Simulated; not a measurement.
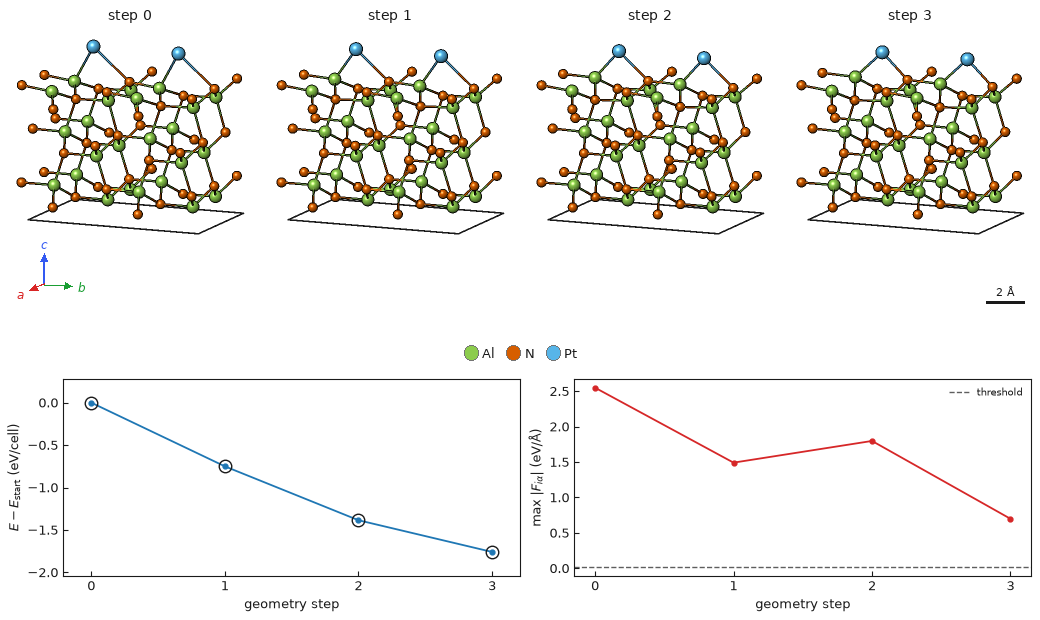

Frames of a constrained relaxation of a slab of composition Al₁₂PtN₁₂ (cut from the P6_3mc phase), marked on the history of the run. The picture is a ball-and-stick view of the 1 × 2 repeat of the cell, outlined in the plane, without the vacuum (origin shifted), seen slightly off an axis.

Case: Pt put near a hollow N-Al-N site. The slab is the (1 0 0) face of AlN with Pt on it. 12 atoms are held fixed.

The calculation used an electronic-structure code, DFT PBE+D3(BJ), scalar-relativistic, plane waves, PAW. Settings: plane-wave cutoff 420 eV; k-point mesh 5 × 6 × 1; occupations gaussian; smearing width 0.05 eV; collinear spin; dipole correction; atoms relaxed in a fixed cell; force threshold 0.02 eV/Å; at most 70 steps.

### What happens along the run?

The run was cut off at its time limit before it had confirmed the relaxation, so the last structure need not be the relaxed one. After 3 geometry steps the energy has fallen by 1.759 eV per cell of the calculation. Largest force component: 2.5 eV/Å at the start, 0.7 eV/Å at the end. The Pt atom moves most: 0.57 Å at 57° to the normal (−c side). Largest moves by element: Pt 0.57 Å, Al 0.26 Å, N 0.16 Å. The cell stays as it was. Near-neighbour distances that change, for instance: N–Pt 2.724 → 2.011 Å, Al–Pt 2.578 → 2.368 Å, Al–N 1.770 → 1.923 Å, Al–N 1.949 → 1.875 Å. Bond angles that change, for instance: N–Al–Pt 115.1° → 135.1°, Al–N–Al 101.3° → 112.0°, Al–N–Al 101.3° → 110.8°. The program noted that the starting moments weren't kept. Cost: 17 min on 4 threads of Arm Neoverse V1, with other jobs on the host, peak memory 2.7 GiB. From step 0 to 1: the Pt atom moves most (0.20 Å), energy −0.751 eV per cell of the calculation. From step 1 to 2: the Pt atom moves most (0.20 Å), energy −0.635 eV per cell of the calculation. From step 2 to 3: the Pt atom moves most (0.19 Å), energy −0.374 eV per cell of the calculation.

Limits of the set-up: the periodic images lie only 5.0 Å apart, so the values are limited by the cell's size.
